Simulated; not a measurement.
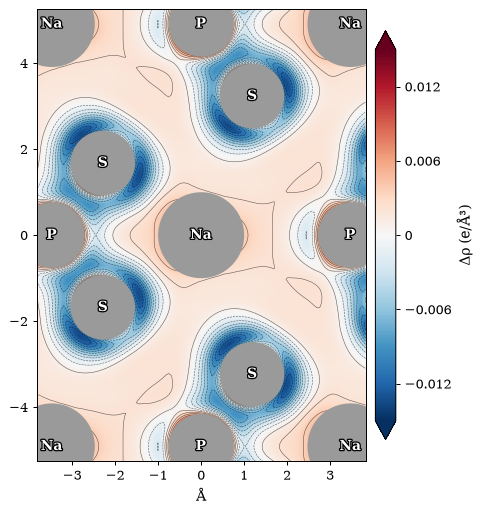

Na3PS4: difference of two self-consistent densities at the same geometry, ρ(LDA) − ρ(PBE), on the (101) plane of the conventional cell. Grey discs cover the cores, where the PAW densities can't be compared. Cores are masked to 1.0 Å (Na), 0.8 Å (P) and 0.7 Å (S).

Space group I-43m; not relaxed (largest force 0.3 eV/Å). The cell comes from a database of computed structures, not from a measurement.

Both runs: unnamed code, scalar-relativistic, plane waves and PAW, same cutoff, k-points and PAW files (made with PBE).

Question: How does the change of level move the electrons?

Answer: Against PBE, and outside the masked cores, the largest gain lies at the edge of the masked core of P, and the largest loss lies at the edge of the masked core of S. Bader charges are Na +0.85, P +1.34 and S −0.97 e with PBE and Na +0.83, P +1.24 and S −0.94 e with LDA. At this volume the pressure is 2 GPa with PBE and −2 GPa with LDA. The gap on the mesh is 2.30 eV with PBE and 2.11 eV with LDA.

Run times: 59 s (LDA) and 62 s (base cell), on 2 threads of Arm Neoverse N1 (shared host).
